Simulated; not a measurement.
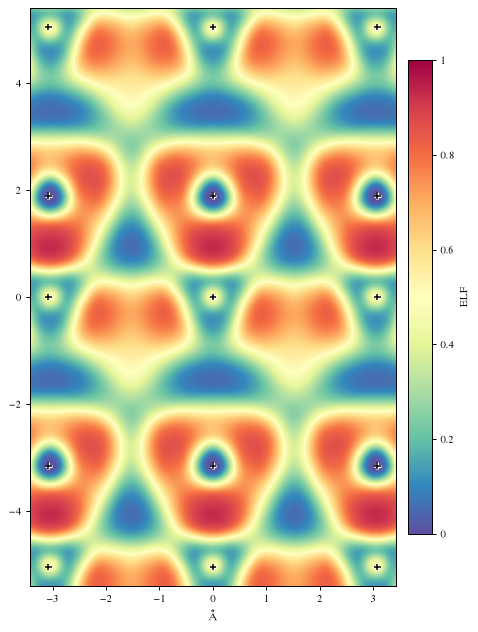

The electron localisation function on a plane through atoms (crosses mark nuclei in the plane).

Method: DFT, PBE, plane waves, PAW.

Candidates:
A. ZrO$_{2}$, a = 3.53 Å, b = 3.53 Å, c = 5.12 Å, α = 90.00°, β = 90.00°, γ = 90.00°. Space group P4₂/nmc; a cell that goes back to a database of computed crystals (as listed there, or changed since), not necessarily the ambient phase; started from the database structure prototype, which need not be the ambient phase; changed on purpose from its base cell (hydrostatic strain -2.0%); computed pressure about 17 GPa in this cell.
B. MoS$_{2}$, a = 3.30 Å, b = 3.30 Å, c = 12.93 Å, α = 90.00°, β = 90.00°, γ = 120.00°. Space group P6₃/mmc; started from the 2H (MoS2) bulk prototype, which need not be the ambient phase; changed on purpose from its base cell (hydrostatic strain +4.0%); computed pressure about −5 GPa in this cell; computed without spin polarisation.
C. SiC, a = 3.08 Å, b = 3.08 Å, c = 5.05 Å, α = 90.00°, β = 90.00°, γ = 120.00°. Space group P6₃mc; started from the wurtzite prototype, which need not be the ambient phase; computed pressure about 4 GPa in this cell.

Question: Which system is this?

Answer: Candidate C: SiC on the (100) plane of the conventional cell, which holds Si and C. Si–C (1.90 Å): the ELF peaks at about 0.95 between the atoms; a covalent bond.

Time and hardware: 3 timed runs behind this (PBE single point; inputs of 4 to 6 atoms) took 1.9 to 3.3 s of wall time each, on 2 threads of AMD EPYC 7R13 (Zen 3). Launch command of the longest: `dft run input.yaml --threads 2 --pin off --max-ram 20275MiB --backend cpu --events-out ev --progress --plain --runs-dir out`. The hosts were shared with other jobs. The program was a development build.
